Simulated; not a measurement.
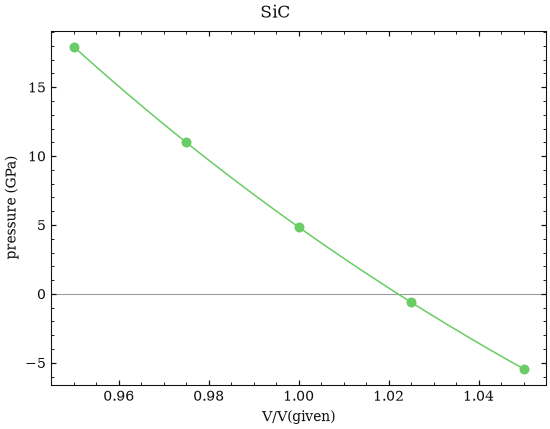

Method: periodic Kohn-Sham DFT of a crystal at fixed atoms, scaled to the stated factor times the given cell; pressure positive in compression. Level: PBE.

```json
{"setting": "method", "value": "frozen-core PAW"}
{"setting": "relativity", "value": "scalar"}
{"setting": "k mesh", "value": "16×16×16"}
{"setting": "occupations", "value": "Fermi–Dirac"}
{"setting": "smearing width", "value": "0.05 eV"}
{"setting": "wave cutoff", "value": "420 eV"}
{"setting": "PAW set", "value": "soft_2"}
```

Cell as given: a = 3.075 Å, b = 3.075 Å, c = 3.075 Å, α = 60.00°, β = 60.00°, γ = 60.00°; 2 atoms.

**Figure.** Pressure against V/V(given) for SiC, space group F-43m (No. 216).

V(given) is 10.27 Å³/atom.

The pressure falls from 17.9 GPa at V/V(given) 0.950 to −5.4 GPa at 1.050, and changes sign near 1.022. The volume at zero pressure from a fit of the pressures is 10.5 Å³/atom. The bulk modulus from that fit is 213 GPa.

Time and hardware: 5 timed runs behind this (inputs of 2 atoms) needed 1.5 to 17 s of wall time each (median 1.6 s), on one thread (processor not recorded). The program was a development build.
